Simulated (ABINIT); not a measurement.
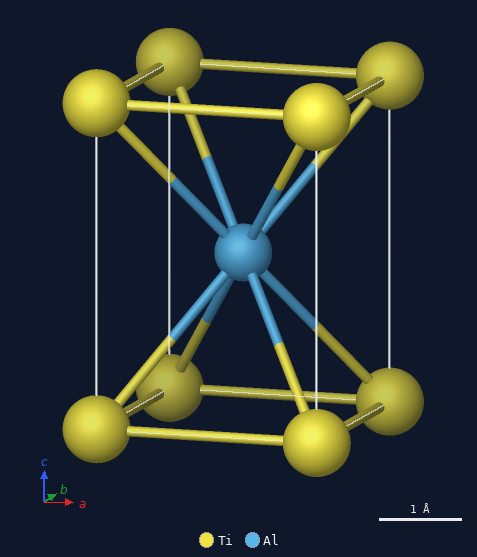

TiAl, CuAu (L1₀) type, space group P4/mmm (No. 123), a = 2.837 Å, b = 2.837 Å, c = 4.059 Å, α = 90.00°, β = 90.00°, γ = 90.00°. The figure gives a ball-and-stick picture of the atoms, viewed slightly off an axis. The edges of the conventional unit cell are marked. This one geometry was run with nine functionals. The cell is a structure as deposited in the Crystallography Open Database.

Alike in all runs: ABINIT 10.8.3 (patched build); potentials JTH PAW PBE v2.0; cutoff 490 eV; k mesh 9 × 9 × 7 on the run's cell of 2 atoms; occupations fermi-dirac, width 0.05 eV; no spin polarisation; no spin-orbit coupling. All runs are metallic.

| level | pressure (GPa) |
| --- | --- |
| PBEsol | -3.6 |
| RPBE | 1.9 |
| PBE | -0.6 |
| AM05 | ? |
| LDA | -6.7 |
| PW91 | -0.7 |
| WC | -3.5 |
| revPBE | 1.3 |
| r2SCAN | -2.0 |

Question: Fill in the row of AM05.

Answer: Pressure -3.7 GPa. That is between LDA and PBEsol in pressure.

Question: Order the levels by the equilibrium volume that these pressures point to, smallest first.

Answer: LDA (-6.7 GPa), AM05 (-3.7 GPa), PBEsol (-3.6 GPa), WC (-3.5 GPa), r2SCAN (-2.0 GPa), PW91 (-0.7 GPa), PBE (-0.6 GPa), revPBE (1.3 GPa), RPBE (1.9 GPa). A higher pressure at one volume points to a larger equilibrium volume, as long as the bulk moduli are alike; rows a few tenths of a GPa apart can't be told apart.

Notes on single rows: r2SCAN: totals of a meta-GGA on PAW files have another zero than those of a GGA.

Caveat: rows whose functional differs from that of their potentials carry a shift in pressure and volume, which can reorder them.

Cost: 9 timed runs behind this (inputs of 2 atoms) needed 31 s to 1.8 min of wall time each (median 33 s), on one thread of Arm Neoverse V1. For example: LDA band structure, 31 s; WC band structure, 32 s; revPBE band structure, 32 s; PW91 band structure, 36 s; AM05 band structure, 37 s; r2SCAN band structure, 1.8 min. Launch command: `abinit run.abi > log 2>&1`. Each time covers all that its run computed. The hosts were shared with other jobs, which can slow a run.
